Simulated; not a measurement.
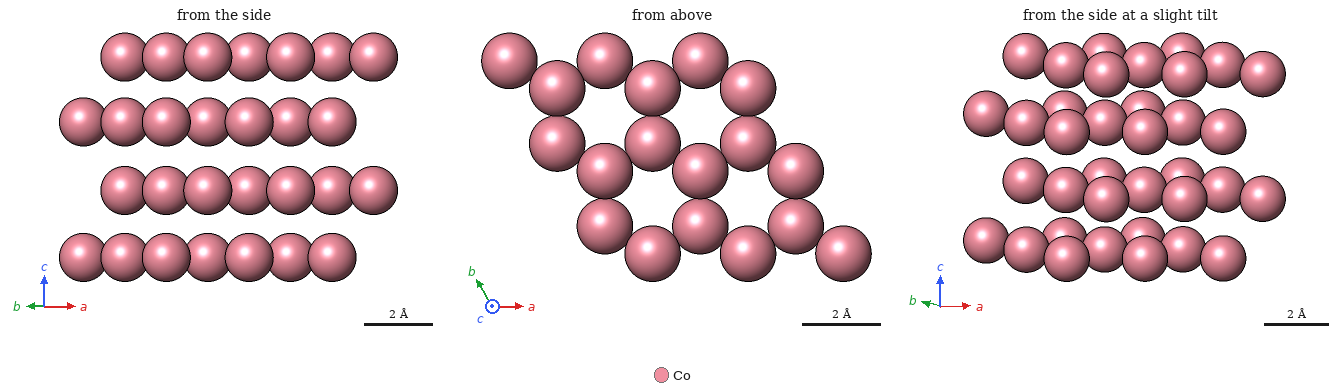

A spheres-only picture of a periodic slab, seen from the side, from above and from the side at a slight tilt. The surface normal points up in side views; the vacuum is left out. 3×3 cells are drawn in the plane, with atoms at the edges repeated.

The cell holds 4 Co. The slab was cut from bulk Co (P6_3/mmc).

**Read the thickness off the scale bar.**

About 6 Å from the lowest to the highest atom.

**Count the planes and say what each contains, starting at the top.**

Four planes: Co / Co / Co / Co.

**Name the surface by its Miller indices.**

(0 0 1).

Calculation details: DFT PBEsol, scalar-relativistic, plane waves, PAW; 420 eV cutoff, a 12×12×1 grid in reciprocal space, Gaussian smearing of 0.1 eV, collinear spins.

**How much energy takes an electron from the Fermi level to the vacuum on each side?**

5.12 eV at the top and 5.16 eV at the bottom.

The model was built from a structure based on an entry of the Materials Project, from which, or from its relaxed cell, a slab was cut. The atoms were relaxed in a fixed cell with DFT PBEsol, scalar-relativistic, plane waves, PAW, but for two held in place.

Timing: a run of the PBEsol relaxation behind this (4 atoms in its input) took 1.8 min of wall time on 2 threads of Intel Xeon at 2.5 GHz (Skylake/Cascade Lake), with a peak memory of 0.51 GiB. The host was shared, so the time is rough. The program was a development build.
